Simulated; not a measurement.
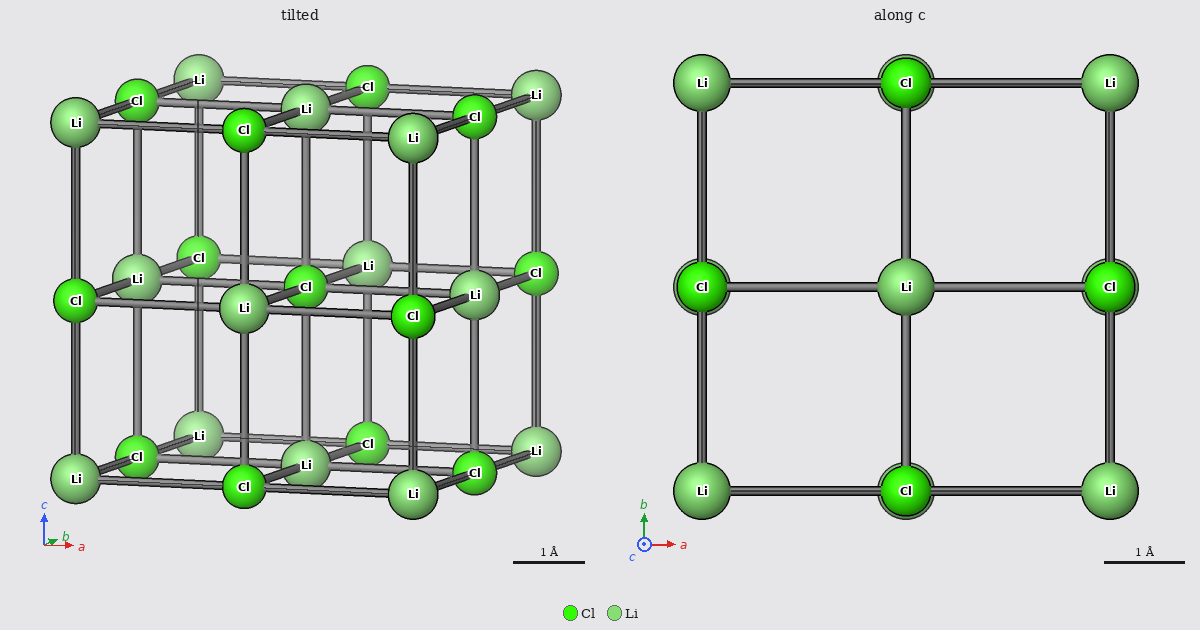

LiCl, rock salt (NaCl type), space group Fm-3m (No. 225), a = 5.130 Å, b = 5.130 Å, c = 5.130 Å, α = 90.00°, β = 90.00°, γ = 90.00°. The image is a ball-and-stick drawing of a crystal, viewed slightly off an axis and along the c axis. The parallelepiped is the conventional unit cell. The cell is a structure as deposited in the Crystallography Open Database.

One fixed geometry was run with a growing share of exact exchange in a hybrid functional, screened with ω = 0.2 Å⁻¹. Alike in all runs: unnamed code; functional HSE06 form with a typed share of exact exchange; potentials built-in PAW; cutoff 420 eV; k mesh 5 × 5 × 5 on the run's cell of 2 atoms; occupations fermi-dirac, width 0.05 eV; no spin polarisation; no spin-orbit coupling.

| share of exact exchange | gap (eV) | pressure (GPa) |
| --- | --- | --- |
| 0.05 | 6.61 | 0.3 |
| 0.10 | 6.89 | 0.1 |
| 0.15 | 7.17 | 0.0 |
| 0.20 | 7.46 | -0.1 |
| 0.25 | 7.75 | -0.3 |
| 0.30 | ? | ? |
| 0.40 | 8.62 | -0.7 |
| 0.50 | 9.21 | -0.9 |

How fast does the gap grow with the share, and what belongs in the row left out?

Answer. The line is gap = 6.31 eV + 5.78 eV × share, which gives 8.04 eV at 0.30. The run gave 8.04 eV and a pressure of -0.4 GPa.

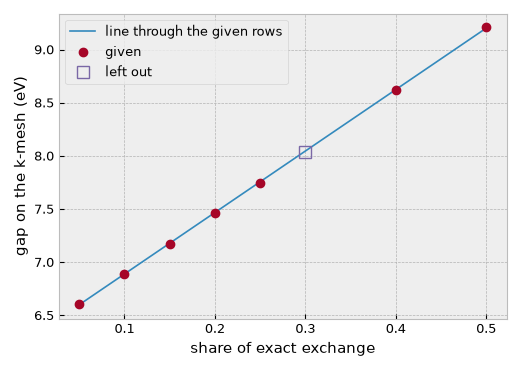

Gap against the share of exact exchange. Gaps are the least found on the k-mesh; a mesh with odd divisions misses some points on the zone boundary, so where the band edges lie there the true gap is smaller.

Caveat: the k mesh is coarse (spacing up to 0.42 Å⁻¹), so the values aren't converged, least of all with exact exchange; the PAW data sets were made with another functional, which shifts forces and pressure a little.

Cost: 8 timed runs behind this (inputs of 2 atoms) took 5 to 5.8 s of wall time each (median 5.7 s), on 2 threads of Arm Neoverse V1 or Arm Neoverse V2. Launch command: `dft run input.yaml --threads 2 --pin off --max-ram 5632MiB --backend cpu --events-out ev --progress --plain --runs-dir out`. The hosts were shared, so the times are rough. The program was a development build.
